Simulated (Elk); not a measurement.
# A series of single points on Si

System: Si (P6/mmm, 1 atom in the cell).
Method: Kohn-Sham DFT of a periodic cell, PBEsol, APW+lo converged, no spin polarisation (Elk 11.2.3 (patched build)).

The 7 runs differ only in the geometry, by an even scaling of the cell at fixed fractional positions. The structure derives from a Materials Project entry.

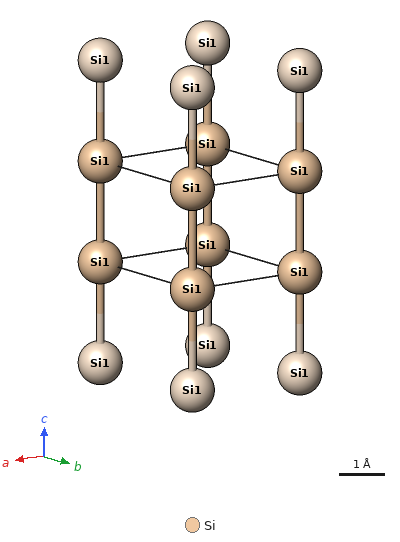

Figure 1. The structure of run 4 (ball-and-stick view of the cell of the calculation, seen at an oblique angle; neighbours outside the cell are drawn fainter; atoms are numbered from 1 in the order of the input). An atom can appear more than once, as a periodic image.

## Input of run 4
```
tasks
  0

xctype
  22

rgkmax
  10.0

gmaxvr
  20.0

lmaxapw
  10

lmaxo
  10

nrmtscf
  1.5

nxlo
  2

lorbcnd
  .true.

nempty
  8

epspot
  1e-06

epsengy
  1e-05

maxscl
  120

stype
  3

swidth
  0.001837466

tforce
  .true.

sppath
  './'

avec
  4.95210821802 0.00000000000 0.00000000000
  -2.47605410910 4.28865151908 0.00000000000
  0.00000000000 0.00000000000 4.66073432337

atoms
  1
  'Si.in'
  1
  0.0000000000 0.0000000000 0.0000000000   0.000 0.000 0.000

ngridk
  12 12 11
```

Command:
```bash
OMP_NUM_THREADS=2 elk
```

Run 5 differs from it as follows:
```diff
-  4.95210821802 0.00000000000 0.00000000000
-  -2.47605410910 4.28865151908 0.00000000000
-  0.00000000000 0.00000000000 4.66073432337
+  4.98490459254 0.00000000000 0.00000000000
+  -2.49245229637 4.31705401240 0.00000000000
+  0.00000000000 0.00000000000 4.69160101313
```

## Results, with one run withheld

| run | volume per atom (Å³) | free energy per atom, from the lowest run given (meV) |
| --- | --- | --- |
| 1 | 13.788 | 25.31 |
| 2 | 14.081 | 11.62 |
| 3 | 14.375 | 3.37 |
| 4 | 14.668 | 0.00 |
| 5 | 14.961 | ? |
| 6 | 15.255 | 5.95 |
| 7 | 15.548 | 14.38 |

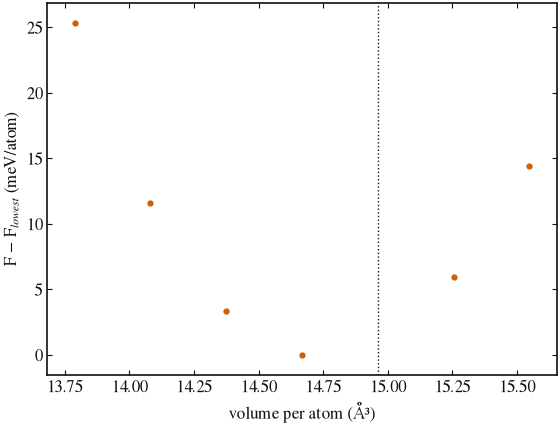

Figure 2. Free energy per atom of the runs given; the dotted line marks run 5.

What should run 5 give?

A cubic polynomial in V^(−2/3) (the Birch–Murnaghan form), fitted to the 6 runs given, misses them by at most 0.01 meV per atom. With x = V^(−2/3) − 0.16742 Å⁻², it reads F = 0.39337 + 961.11 x + 4.3855e+05 x² + 6.7509e+05 x³ (meV per atom). At run 5 it gives 1.01 meV per atom, and the run itself gives 1.01. The fit has its minimum at 14.743 Å³ per atom, where V d²F/dV² gives 117 GPa. Cell shape and fractional positions are held, so this is the stiffness under even scaling; the relaxed bulk modulus wasn't computed.

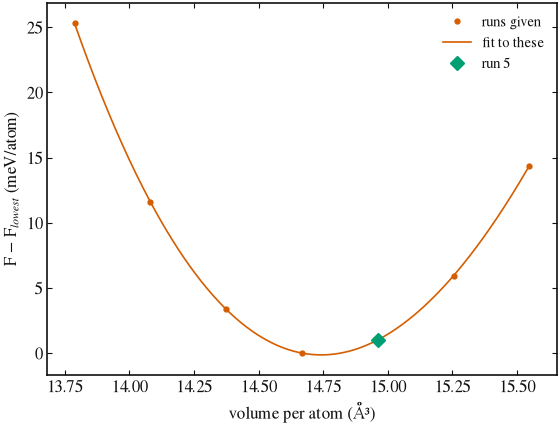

Figure 3. The fit and the withheld run.

## End of the output (run 5)
```
[...]
 exchange                    :     -19.705040889474
 correlation                 :    -0.64524443887165
 electron entropic           :    -0.11853269429809E-03
 total energy                :     -289.50324218530



Charges :
 core                        :    10.00000000
 valence                     :    4.000000000
 interstitial                :    1.833581823
 muffin-tins (core leakage)
  species : 1 (Si)
   atom 1                    :    12.16641818     (  0.1492522357E-02)
 total in muffin-tins        :    12.16641818
 total calculated charge     :    13.99850811
 total charge                :    14.00000000
 error                       :   0.1491892738E-02

┌──────────────────────────────┐
│ Self-consistent loop stopped │
└──────────────────────────────┘

Warning : core states of species 1 leak from the muffin-tin :   0.1492522357E-02

Wrote STATE.OUT

Warning : forces can be off the total's slope at a low rgkmax or by a GGA

Forces :
 species :    1 (Si)
  atom :    1
   Hellmann-Feynman          :    -0.00000000    0.00000000    0.00000000
   IBS                       :     0.00000000   -0.00000000    0.00000000
   total force               :     0.00000000    0.00000000    0.00000000
   total magnitude           :     0.00000000
```

The program warns: core states of species 1 leak from the muffin-tin; forces can be off the total's slope: 2 to 8 per cent in diamond at rgkmax 7 and under, 4e-4 Ha/bohr in iron by PBE: check them with a larger rgkmax.

Timing: 7 timed runs behind this (PBEsol equation of state) took 23 to 25 s of wall time each (median 24 s), on 2 threads of Arm Neoverse V2. The hosts were shared with other jobs.
